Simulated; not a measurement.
**What a change does: single-point calculation on C**

System: C (Cmm2, 8 atoms in the cell).
Method of the first run: DFT PBE, scalar-relativistic, plane waves, PAW, no spin polarisation.

The structure derives from an entry of the Crystallography Open Database. Text and figures count atoms from 1; the logs count them from 0 in places.

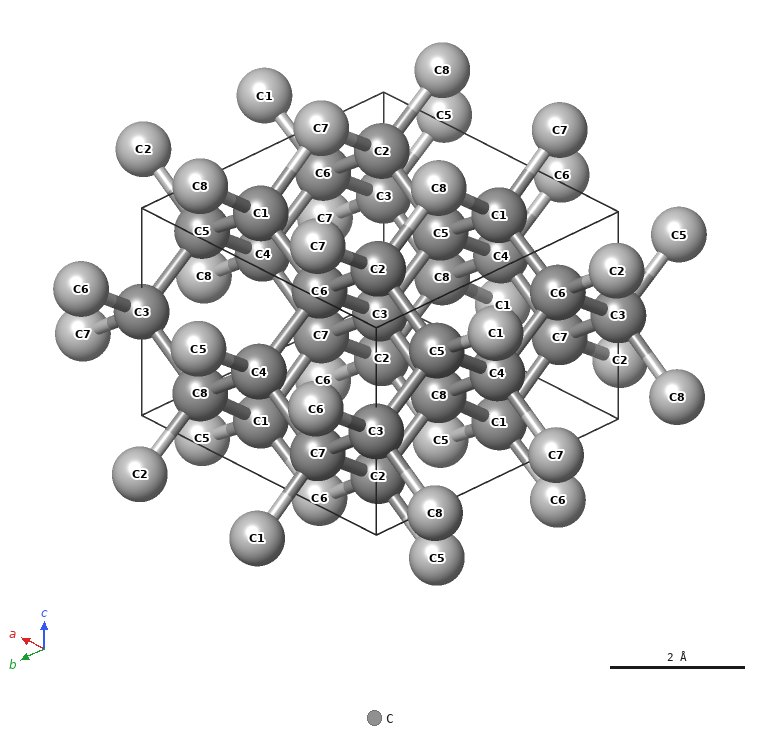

Fig. 1: The structure as given in the input (ball-and-stick view of the cell 2 times as large as that of the calculation, set on its symmetry axes, seen at an oblique angle; neighbours outside the cell are drawn fainter; atoms are numbered from 1 in the order of the input). Near neighbours in the crystal (not all of them lie inside the picture): C has 4 C at 1.50 to 1.59 Å.

**The input, the first run**
```yaml
crystal:
  lattice:
    - [3.5714750638, 0.0, 0.0]
    - [0.0, -3.5714750638, 0.0]
    - [0.0, 0.0, -3.5714750638]
  atoms:
    - { symbol: C, position: [0.5, 0.0, -0.0209997266] }
    - { symbol: C, position: [0.0, 0.5, 0.0] }
    - { symbol: C, position: [0.0, 0.0, 0.5] }
    - { symbol: C, position: [0.5, 0.5, 0.5] }
    - { symbol: C, position: [0.75, 0.75, 0.75] }
    - { symbol: C, position: [0.25, 0.25, 0.75] }
    - { symbol: C, position: [0.25, 0.75, 0.25] }
    - { symbol: C, position: [0.75, 0.25, 0.25] }
basis:
  ecutwfc: 420
kpoints:
  mp_grid: { grid: [6, 6, 6] }
hamiltonian:
  xc: pbe
scf:
  occupations: { method: gaussian, width: 0.05 }
output:
  forces: true
  stress: true
  eigenvalues: true
```

Launched with:
```bash
dft run input.yaml --threads 1 --pin off --max-ram 2560MiB --backend cpu --events-out ev --progress --plain --runs-dir out
```

Hardware: 1 thread of Arm Neoverse V2, 112 GiB of memory available, shared host.

**Output, shortened to warnings, some set-up lines, iterations and results (the first run)**
```
Basis set: ecut = 420 eV, 895 PW (Γ), exchange–correlation on 48×48×48 points (8 copies of the dense FFT grid, shifted against one another)
Symmetry: 4 space group operations
k-points: 52 of 216 (time reversal used)
Initial density: superposition of atomic densities (neutral atoms: chi_scale 0, normalization atom), corrected by the library's trained network
[...]
SCF iter   1: F=—  HF=-2006.338931 eV  |F-HF|=—  |Δ(HF+E_count)|=         —  Δρ=1.99e-3  dr2=6.17e-4  ethr=1.77e-3  ⟨swp⟩=5.5  Hψ=6029  notcnv=0  defer=4
SCF iter   2: F=—  HF=-2006.339028 eV  |F-HF|=—  |Δ(HF+E_count)|=   9.67e-5  Δρ=1.07e-3  dr2=1.73e-4  ethr=1.93e-6  ⟨swp⟩=2.3  Hψ=2440  notcnv=0  defer=21
SCF iter   3: F=—  HF=-2006.339242 eV  |F-HF|=—  |Δ(HF+E_count)|=   2.15e-4  Δρ=8.29e-5  dr2=1.23e-6  ethr=5.42e-7  ⟨swp⟩=2.1  Hψ=1861  notcnv=0  defer=6
SCF iter   4: F=—  HF=-2006.339476 eV  |F-HF|=—  |Δ(HF+E_count)|=   2.34e-4  Δρ=3.06e-5  dr2=1.19e-7  ethr=3.83e-9  ⟨swp⟩=2.0  Hψ=1922  notcnv=0  defer=6
SCF iter   5: F=-2006.339476 eV  HF=-2006.339476 eV  |F-HF|=9.25e-11  |Δ(HF+E_count)|=   1.53e-7  Δρ=6.70e-6  dr2=1.17e-8  ethr=3.73e-10  ⟨swp⟩=2.0  Hψ=1903  notcnv=0  defer=6
SCF iter   6: F=-2006.339476 eV  HF=-2006.339476 eV  |F-HF|=1.76e-10  |Δ(HF+E_count)|=   4.06e-9  Δρ=1.07e-6  dr2=2.74e-10  ethr=3.66e-11  ⟨swp⟩=4.8  Hψ=4281  notcnv=0
SCF 1 converged in 6 iterations: F = -2006.339476 eV  dr2 = 2.74e-10
SCF converged after 6 iterations
Free energy (F): -2006.339476 eV
Harris-Foulkes:  -2006.339476 eV  (|F-HF|=1.76e-10)
Internal energy: -2006.339476 eV  (E = F + TS)
E sigma→0 (E₀):  -2006.339476 eV
Fermi energy:    15.449000 eV
--- Per-component energies (eV) ---
  E_band       = 137.236545
  E_kinetic    = 737.196159
  E_local      = -491.481909  (includes V_loc(G=0)·N_el)
  E_nonlocal   = 213.165853
  E_hartree    = 107.517461
  E_xc         = -389.458774
  E_vxc        = -483.476088  (∫ρ·V_xc dr)
  E_paw        = -793.693883  (= ΣΔE_a)
  E_vpaw       = -53.202340  (= ΣTr[D̂ρ^β])
  E_aug_tail   = 0.000072  (compensation charges beyond the density's cutoff)
  E_ewald      = -1389.584454
  E_smearing   = -0.000000  (= −TS)
  E_closure    = 0.000000  (closes the sum)
  Σ components = -2006.339476   (vs F -2006.339476, Δ=0.00e0)
--- Forces (eV/Å), atoms counted from 1 ---
  atom   1  C     -0.00000000     0.00000000    -3.27826759
  atom   2  C     -0.00000000     0.00000000    -0.43521148
  atom   3  C     -0.00000000     0.00000000     0.48667787
  atom   4  C     -0.00000000     0.00000000     0.48667787
  atom   5  C      0.26429959     0.26429959     0.73649568
  atom   6  C     -0.26429959    -0.26429959     0.73649568
  atom   7  C      0.15827730    -0.15827730     0.63356770
  atom   8  C     -0.15827730     0.15827730     0.63356770
  max |Σ_I F_I| component: 3.44e-6 eV/Å
--- Stress (GPa, compression-positive) ---
        0.801657       0.749440       0.000000
        0.749440       0.801657       0.000000
        0.000000       0.000000       0.267931
  P = ⅓ Tr σ = 0.6237 GPa (6.237 kbar)
```

The input of the second run differs as follows (lines with − go, lines with + come):
```diff
-    - { symbol: C, position: [0.5, 0.0, -0.0209997266] }
+    - { symbol: C, position: [0.5, 0.0, 0.0279996355] }
+  precision: f64
+  xc_grid: 2
+  eigensolver: { kind: davidson }
+  n_extra_bands: 1
```

What does this change do to the results?

With the same functional and potentials, the second run lies 11.9 meV per atom higher (other lines of the input change too). The gap on the mesh goes from 3.83 to 3.71 eV. The pressure goes from 0.62 to 1.07 GPa. The largest force goes from 3.278 to 4.355 eV/Å. The number of SCF iterations is the same.

**Output, shortened to warnings, some set-up lines, iterations and results (the second run)**
```
Basis set: ecut = 420 eV, 895 PW (Γ), exchange–correlation on 48×48×48 points (8 copies of the dense FFT grid, shifted against one another)
Symmetry: 4 space group operations
k-points: 52 of 216 (time reversal used)
Initial density: superposition of atomic densities (neutral atoms: chi_scale 0, normalization atom), corrected by the library's trained network
[...]
SCF iter   1: F=—  HF=-2006.242970 eV  |F-HF|=—  |Δ(HF+E_count)|=         —  Δρ=2.13e-3  dr2=7.57e-4  ethr=1.77e-3  ⟨swp⟩=8.1  Hψ=4522  notcnv=0
SCF iter   2: F=—  HF=-2006.243576 eV  |F-HF|=—  |Δ(HF+E_count)|=   6.06e-4  Δρ=1.14e-3  dr2=2.09e-4  ethr=2.37e-6  ⟨swp⟩=3.9  Hψ=2395  notcnv=0  defer=33
SCF iter   3: F=—  HF=-2006.243801 eV  |F-HF|=—  |Δ(HF+E_count)|=   2.25e-4  Δρ=9.79e-5  dr2=1.51e-6  ethr=3.85e-9  ⟨swp⟩=4.2  Hψ=4836  notcnv=0  defer=11
SCF iter   4: F=—  HF=-2006.244040 eV  |F-HF|=—  |Δ(HF+E_count)|=   2.39e-4  Δρ=1.91e-5  dr2=8.47e-8  ethr=3.85e-9  ⟨swp⟩=3.2  Hψ=2540  notcnv=0  defer=7
SCF iter   5: F=-2006.244040 eV  HF=-2006.244040 eV  |F-HF|=3.79e-9  |Δ(HF+E_count)|=   4.34e-8  Δρ=5.55e-6  dr2=6.91e-9  ethr=2.65e-10  ⟨swp⟩=3.1  Hψ=2355  notcnv=0  defer=4
SCF iter   6: F=-2006.244040 eV  HF=-2006.244040 eV  |F-HF|=1.02e-10  |Δ(HF+E_count)|=   4.69e-9  Δρ=9.63e-7  dr2=3.01e-10  ethr=2.16e-11  ⟨swp⟩=3.1  Hψ=2099  notcnv=0  …
SCF 1 converged in 6 iterations: F = -2006.244040 eV  dr2 = 3.01e-10
  Residual-converged pass: ⟨swp⟩=2.8  Hψ=1632  notcnv=0  max |occ|·‖R‖ = 6.7e-6 eV (tolerance 6.7e-6 eV)  dr2=4.15e-10  dr2_onsite=1.25e-11  max |Δocc| = 0.0e0
SCF converged after 6 iterations
Free energy (F): -2006.244040 eV
Harris-Foulkes:  -2006.244040 eV  (|F-HF|=1.02e-10)
Internal energy: -2006.244040 eV  (E = F + TS)
E sigma→0 (E₀):  -2006.244040 eV
Fermi energy:    15.485020 eV
--- Per-component energies (eV) ---
  E_band       = 137.176088
  E_kinetic    = 737.309280
  E_local      = -492.037650  (includes V_loc(G=0)·N_el)
  E_nonlocal   = 213.238110
  E_hartree    = 107.687787
  E_xc         = -389.472448
  E_vxc        = -483.492773  (∫ρ·V_xc dr)
  E_paw        = -793.706148  (= ΣΔE_a)
  E_vpaw       = -53.216464  (= ΣTr[D̂ρ^β])
  E_aug_tail   = 0.000071  (compensation charges beyond the density's cutoff)
  E_ewald      = -1389.263043
  E_smearing   = -0.000000  (= −TS)
  E_closure    = -0.000000  (closes the sum)
  Σ components = -2006.244040   (vs F -2006.244040, Δ=0.00e0)
--- Forces (eV/Å), atoms counted from 1 ---
  atom   1  C     -0.00000000     0.00000000     4.35453975
  atom   2  C     -0.00000000     0.00000000     0.57910907
  atom   3  C     -0.00000000     0.00000000    -0.64893624
  atom   4  C     -0.00000000     0.00000000    -0.64893624
  atom   5  C     -0.18940342    -0.18940342    -0.81810062
  atom   6  C      0.18940342     0.18940342    -0.81810062
  atom   7  C     -0.37737281     0.37737281    -0.99978953
  atom   8  C      0.37737281    -0.37737281    -0.99978953
  max |Σ_I F_I| component: 3.97e-6 eV/Å
--- Stress (GPa, compression-positive) ---
        1.390839      -1.036022       0.000000
       -1.036022       1.390839       0.000000
        0.000000      -0.000000       0.441007
  P = ⅓ Tr σ = 1.0742 GPa (10.742 kbar)
```

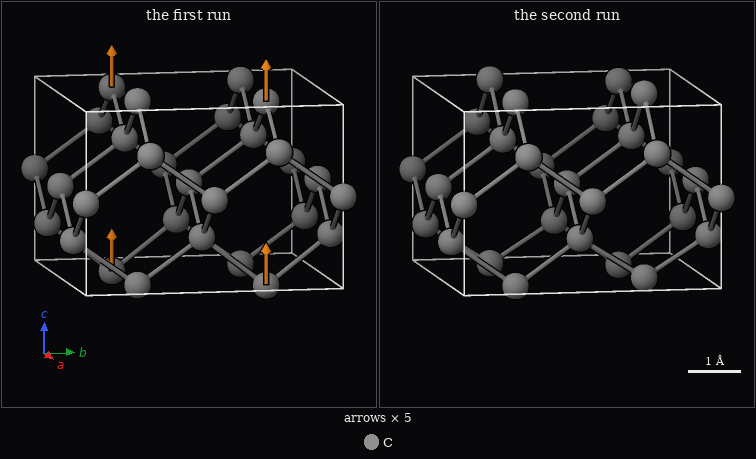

Fig. 2: The two input geometries at one scale (ball-and-stick view of the cell 2 times as large as that of the calculation, set on its symmetry axes, seen slightly off an axis). The orange arrows on the first give the shifts of the atoms relative to the cell, magnified 5 times. The largest move is that of a C atom, 0.17 Å. The cell stays as it was. Among the contacts that change: C–C 1.504 → 1.606 Å, C–C 1.591 → 1.491 Å.

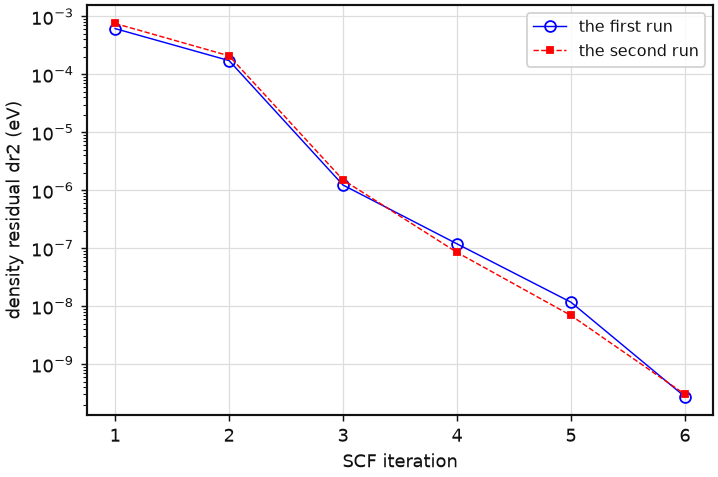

Fig. 3: Convergence of the two runs: density residual dr2 against the SCF iteration. The first run takes 6 iterations in all, and the second run takes 6.

**The two runs side by side**

| quantity | the first run | the second run |
| --- | --- | --- |
| outcome | converged | converged |
| free energy per atom (eV) | −250.7924 | −250.7805 |
| gap on the mesh (eV) | 3.83 | 3.71 |
| pressure (GPa) | 0.62 | 1.07 |
| largest force (eV/Å) | 3.278 | 4.355 |
| SCF iterations | 6 | 6 |
| irreducible k-points | 52 | 52 |
| plane waves at Γ | 895 | 895 |
| wall time (shared host) | 4 s | 5.5 s |
